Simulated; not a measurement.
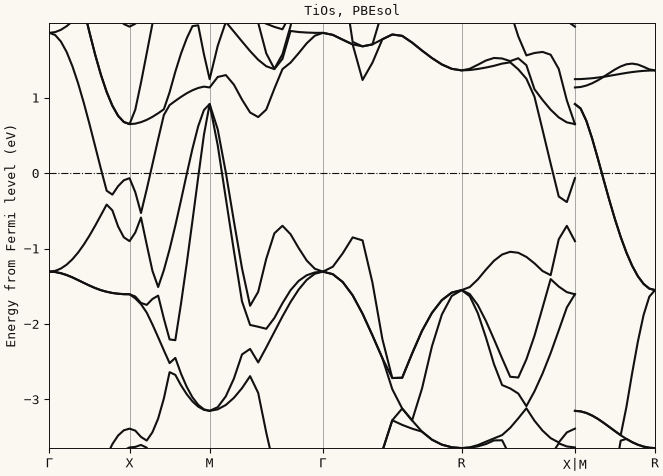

Band structure of CsCl-type TiOs, space group Pm-3m, 2 atoms in the cell (cubic a = 3.080 Å). PBEsol, built-in PAW, no spin polarisation, no spin-orbit coupling, 7×7×7 k mesh, 420 eV cutoff, Fermi-Dirac smearing of 0.05 eV. Energies are counted from the Fermi level.

A metal: 3 bands cross the Fermi level along this path. Bands cross the Fermi level on Γ–X, X–M, M–Γ, R–X and M–R, and not on Γ–R. At X the nearest levels lie 0.07 eV below and 0.65 eV above the Fermi level.

Spin-orbit coupling is left out, which matters for Os. The PAW data sets were made with another functional. The k mesh is thin for a metal, so its Fermi level is uncertain. The cell is at −4 GPa in this functional.

Run time: the PBEsol band structure behind this (2 atoms in its input) needed 1.2 s of wall time on 2 threads of Arm Neoverse V2, with a peak memory of 0.3 GiB. The host was shared, so the time is rough. The program was a development build.
